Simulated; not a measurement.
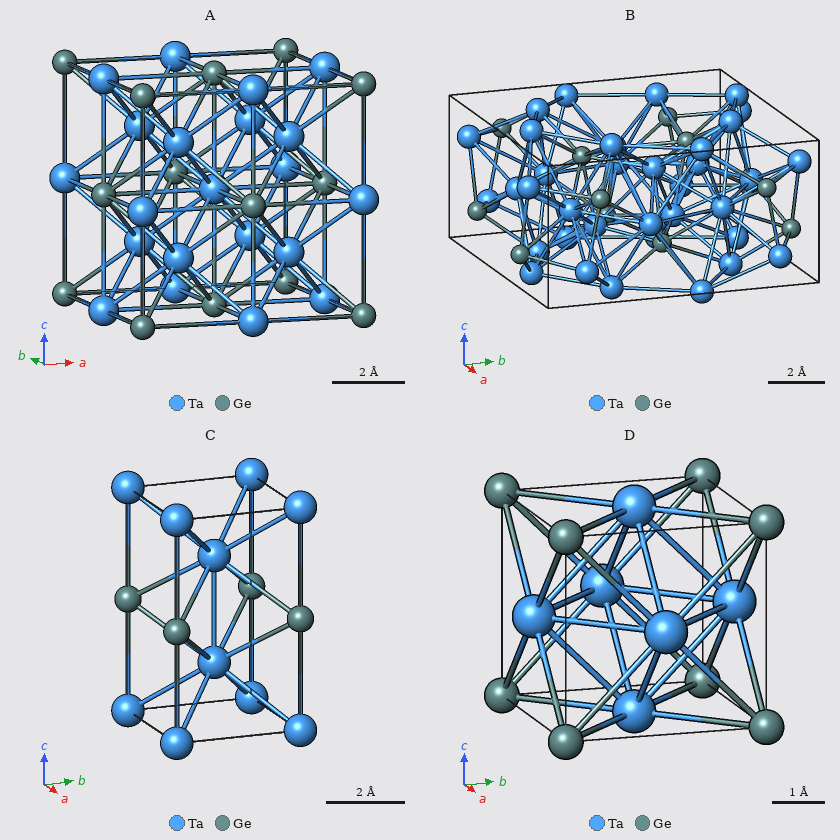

Four structures of Ta3Ge, each relaxed to rest (conventional cells in solid outline, small ones repeated, each panel with its own scale). Method: DFT PBE, scalar-relativistic, plane waves, PAW, without spin polarisation.

What are the structures shown?

A: D0₃ (BiF₃ or Fe₃Al type), Fm-3m; B: 32 atoms a cell on a primitive tetragonal lattice, P4_2/n; C: 4 atoms a cell on a primitive tetragonal lattice, P4/mmm; D: Cu₃Au (L1₂) type, Pm-3m.

Rank them by energy, lowest first.

B, then C (+104 meV/atom), D (+210 meV/atom) and A (+384 meV/atom), energies at zero smearing.

Collect the results in a table.

| panel | structure | E − E(lowest) (meV/atom) | volume (Å³/atom) | gap (eV) |
| --- | --- | --- | --- | --- |
| B | P4_2/n | 0 | 17.5 | metal |
| C | P4/mmm | 104 | 17.4 | metal |
| D | Pm-3m | 210 | 17.4 | metal |
| A | Fm-3m | 384 | 17.4 | metal |

Some of these may be structure types tried for this composition rather than known phases, and the most stable form need not be among them. Gaps are taken on the k-mesh, the band path or extra points of each run.

Wall times: PBE single point (4 atoms), 66 s on one thread; PBE cell relaxation (3 runs, 4 to 32 atoms), 44 s to 11 min each on 1 to 4 threads. They ran on Arm Neoverse V2. This isn't a like-for-like benchmark. The hosts were shared, so the times are rough. The program was a development build.
